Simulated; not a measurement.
# Energy of InSe along a shift of atoms along one path

System: InSe (R3m, 4 atoms in the cell).
Method: DFT PBEsol, scalar-relativistic, plane waves, PAW, no spin polarisation.

The 6 runs differ only in the geometry, by a shift of atoms along one path in a fixed cell. The shift s is measured from run 4: Se3 moves along the Cartesian direction (0.00, 0.00, 1.00), and In1, In2 and Se4 with it in fixed proportion. The structure derives from an entry of the Crystallography Open Database.

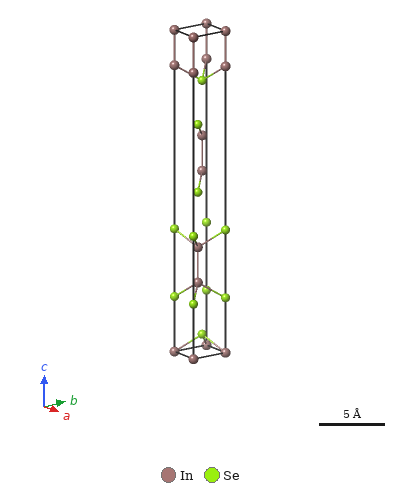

Figure 1. The structure of run 4 (ball-and-stick view of the cell 3 times as large as that of the calculation, set on its symmetry axes, seen slightly off an axis).

**Input of run 4**
```yaml
crystal:
  lattice:
    - [2.0043871558, 1.157233464, 8.4291937982]
    - [-2.0043871558, 1.157233464, 8.4291937982]
    - [0.0, -2.3144669279, 8.4291937982]
  atoms:
    - { symbol: In, position: [0.0003645746, 0.0003645746, 0.0003645746] }
    - { symbol: In, position: [0.1101993948, 0.1101993948, 0.1101993948] }
    - { symbol: Se, position: [0.6185358961, 0.6185358961, 0.6185358961] }
    - { symbol: Se, position: [0.8293385787, 0.8293385787, 0.8293385787] }
basis:
  ecutwfc: 420
kpoints:
  mp_grid: { grid: [12, 12, 12] }
hamiltonian:
  xc: pbesol
scf:
  occupations: { method: gaussian, width: 0.03 }
output:
  forces: true
  stress: true
  eigenvalues: true
```

Command:
```bash
dft run input.yaml --threads 2 --pin off --max-ram 5120MiB --backend cpu --events-out ev --progress --plain --runs-dir out
```

Run 3 differs from it as follows:
```diff
-    - { symbol: In, position: [0.0003645746, 0.0003645746, 0.0003645746] }
-    - { symbol: In, position: [0.1101993948, 0.1101993948, 0.1101993948] }
-    - { symbol: Se, position: [0.6185358961, 0.6185358961, 0.6185358961] }
-    - { symbol: Se, position: [0.8293385787, 0.8293385787, 0.8293385787] }
+    - { symbol: In, position: [0.0028495615, 0.0028495615, 0.0028495615] }
+    - { symbol: In, position: [0.1125947903, 0.1125947903, 0.1125947903] }
+    - { symbol: Se, position: [0.6149768368, 0.6149768368, 0.6149768368] }
+    - { symbol: Se, position: [0.8258019225, 0.8258019225, 0.8258019225] }
```

**Results, with one run withheld**

```csv
run,shift s of Se3 (Å),"free energy per atom, from the lowest run given (meV)",pressure (GPa),gap on the mesh (eV),force along the path (eV/Å)
1,−0.1500,57.28,0.35,0.23,4.015
2,−0.1200,30.75,0.19,0.28,3.052
3,−0.0900,?,?,?,?
4,0.0000,0.00,0.03,0.35,−1.032
5,0.0600,30.69,0.24,0.24,−3.044
6,0.0900,57.13,0.42,0.16,−4.000
```

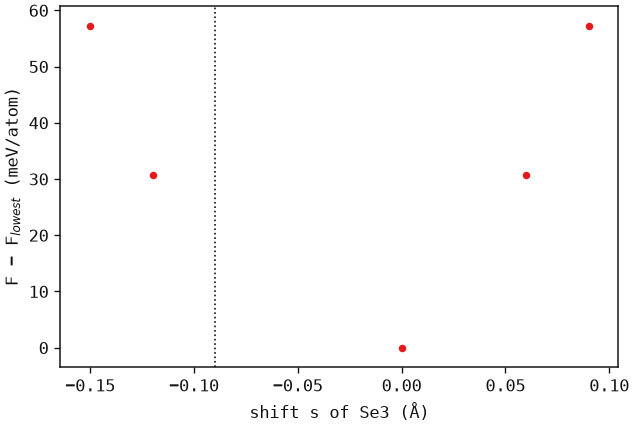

Figure 2. Free energy per atom of the runs given; the dotted line marks run 3.

What should run 3 give?

A cubic polynomial in the coordinate, fitted to the 5 runs given, misses them by at most 0.15 meV per atom. With x = s + 0.0240, it reads F = −3.5249 + 49.699 x + 4232.4 x² + 40.785 x³ (meV per atom). At run 3 it gives 11.62 meV per atom, and the run itself gives 11.59. The slope of the fit gives a force −dF/ds of 2.034 eV/Å along the path (summed over the atoms that move), and the printed forces give 2.054 eV/Å. The fit has its minimum at s = −0.0299 Å. The gap on the mesh lies between 0.16 eV (run 6) and 0.35 eV (run 4); run 3 has 0.33 eV. These are gaps of this functional on this mesh, which can miss the band edges; they aren't the measured gap.

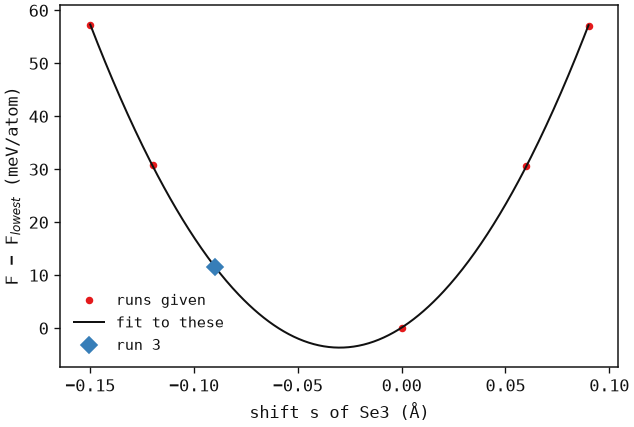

Figure 3. The fit and the withheld run.

**Output, shortened to warnings, some set-up lines, iterations and results (run 3)**
```
Basis set: ecut = 420 eV, 2309 PW (Γ), FFT grids on a1−a3, a2−a3, a3, exchange–correlation on 54×54×120 points (8 copies of the dense FFT grid, shifted against one another)
Symmetry: 6 space group operations
k-points: 189 of 1728 (time reversal used)
Initial density: superposition of atomic densities (neutral atoms: chi_scale 0, normalization atom), corrected by the library's trained network
[...]
SCF iter   1: F=—  HF=-21901.108909 eV  |F-HF|=—  |Δ(HF+E_count)|=         —  Δρ=4.22e-3  dr2=4.18e-2  ethr=1.77e-3  ⟨swp⟩=6.8  Hψ=28767  notcnv=0
SCF iter   2: F=—  HF=-21901.099004 eV  |F-HF|=—  |Δ(HF+E_count)|=   9.90e-3  Δρ=1.46e-3  dr2=2.83e-3  ethr=7.22e-5  ⟨swp⟩=3.4  Hψ=12480  notcnv=0  defer=219
SCF iter   3: F=—  HF=-21901.098628 eV  |F-HF|=—  |Δ(HF+E_count)|=   3.76e-4  Δρ=6.37e-4  dr2=6.20e-4  ethr=4.88e-6  ⟨swp⟩=2.0  Hψ=9751  notcnv=0  defer=30
SCF iter   4: F=—  HF=-21901.098692 eV  |F-HF|=—  |Δ(HF+E_count)|=   6.36e-5  Δρ=1.91e-4  dr2=5.59e-5  ethr=1.07e-6  ⟨swp⟩=2.0  Hψ=7839  notcnv=0  defer=30
SCF iter   5: F=—  HF=-21901.098725 eV  |F-HF|=—  |Δ(HF+E_count)|=   3.30e-5  Δρ=5.01e-5  dr2=4.22e-6  ethr=9.64e-8  ⟨swp⟩=2.0  Hψ=10932  notcnv=0  defer=30
SCF iter   6: F=—  HF=-21901.098726 eV  |F-HF|=—  |Δ(HF+E_count)|=   1.33e-6  Δρ=2.29e-5  dr2=7.15e-7  ethr=7.28e-9  ⟨swp⟩=2.0  Hψ=11877  notcnv=0  defer=30
SCF iter   7: F=-21901.098727 eV  HF=-21901.098727 eV  |F-HF|=6.38e-8  |Δ(HF+E_count)|=   7.30e-7  Δρ=6.10e-6  dr2=5.10e-8  ethr=1.72e-10  ⟨swp⟩=3.8  Hψ=26282  notcnv=0
SCF 1 converged in 7 iterations: F = -21901.098727 eV  dr2 = 5.10e-8
SCF converged after 7 iterations
Free energy (F): -21901.098727 eV
Harris-Foulkes:  -21901.098727 eV  (|F-HF|=6.38e-8)
Internal energy: -21901.098727 eV  (E = F + TS)
E sigma→0 (E₀):  -21901.098727 eV
Fermi energy:    7.250554 eV
--- Per-component energies (eV) ---
  E_band       = -923.517889
  E_kinetic    = 723.124164
  E_local      = -7927.601835  (includes V_loc(G=0)·N_el)
  E_nonlocal   = -448.454080
  E_hartree    = 3647.439709
  E_xc         = -632.907377
  E_vxc        = -395.000835  (∫ρ·V_xc dr)
  E_paw        = -11904.062630  (= ΣΔE_a)
  E_vpaw       = -170.466670  (= ΣTr[D̂ρ^β])
  E_aug_tail   = -0.001150  (compensation charges beyond the density's cutoff)
  E_ewald      = -5361.124233
  E_core_change = 2.488706  (= ΣΔE_core)
  E_smearing   = -0.000000  (= −TS)
  E_closure    = -0.000000  (closes the sum)
  Σ components = -21901.098727   (vs F -21901.098727, Δ=0.00e0)
--- Forces (eV/Å), atoms counted from 1 ---
  atom   1  In     0.00000000    -0.00000000    -0.62692214
  atom   2  In     0.00000000    -0.00000000    -0.59361700
  atom   3  Se    -0.00000000     0.00000000     0.60457889
  atom   4  Se    -0.00000000     0.00000000     0.61600698
  max |Σ_I F_I| component: 4.67e-5 eV/Å
--- Stress (GPa, compression-positive) ---
        0.185660       0.000000       0.000000
        0.000000       0.185660      -0.000000
        0.000000      -0.000000      -0.133405
  P = ⅓ Tr σ = 0.0793 GPa (0.793 kbar)
```

Timing: 6 timed runs behind this (PBEsol single point; inputs of 4 atoms) needed 14 to 16 s of wall time each (median 16 s), on 2 threads of Intel Xeon 6975P-C (Granite Rapids). The hosts were shared with other jobs. The program was a development build.
